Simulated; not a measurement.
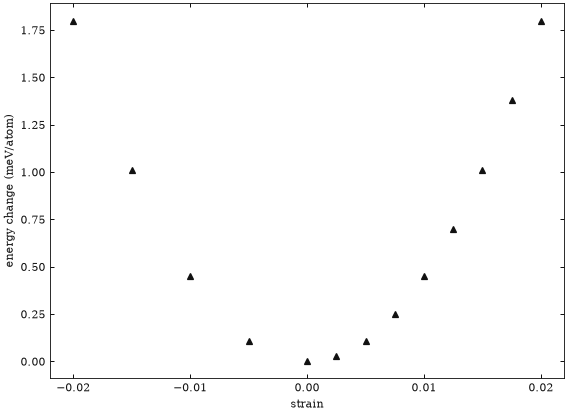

The picture above shows the energy change against strain.

Method: homogeneous strain of a crystal along one Voigt pattern with engineering shear, fractional coordinates fixed, by plane-wave density functional theory with PAW datasets, free energies less that of the undisturbed cell, pressure positive in compression; scalar-relativistic. Level: PBE, no spin polarisation.

**For which of these solids was it computed?**
A. C, P6_3/mmc (No. 194), 5.7 Å³/atom, strain pattern [0, 0, 1, 0, 0, 0]
B. MgO, Fm-3m (No. 225), 9.7 Å³/atom, strain pattern [0, 0, 0, 0, 0, 1]
C. ZrS₂, P-3m1 (No. 164), 22.3 Å³/atom, strain pattern [0, 0, 0, 0, 0, 1]
D. TaN, Fm-3m (No. 225), 10.3 Å³/atom, strain pattern [1, 1, 0, 0, 0, 0]

C, ZrS₂: energy change from 0.00 meV/atom to 1.80 meV/atom. The others give: C, energy change from 0.00 meV/atom to 40.69 meV/atom; MgO, energy change from 0.00 meV/atom to 42.45 meV/atom; TaN, energy change from −14 meV/atom to 195 meV/atom.

For MgO, limits of the calculation: reference crystal is not relaxed.

For TaN, limits of the calculation: reference crystal is not relaxed.

For ZrS₂, limits of the calculation: reference crystal is not relaxed.

Time and hardware: 38 of the runs behind this (PBE single point; inputs of 2 to 4 atoms) needed 0.63 to 36 s of wall time each (median 3 s), on 1 to 2 threads of various Arm Neoverse and Intel Xeon processors. The hosts were shared, so the times are rough. The program was a development build.
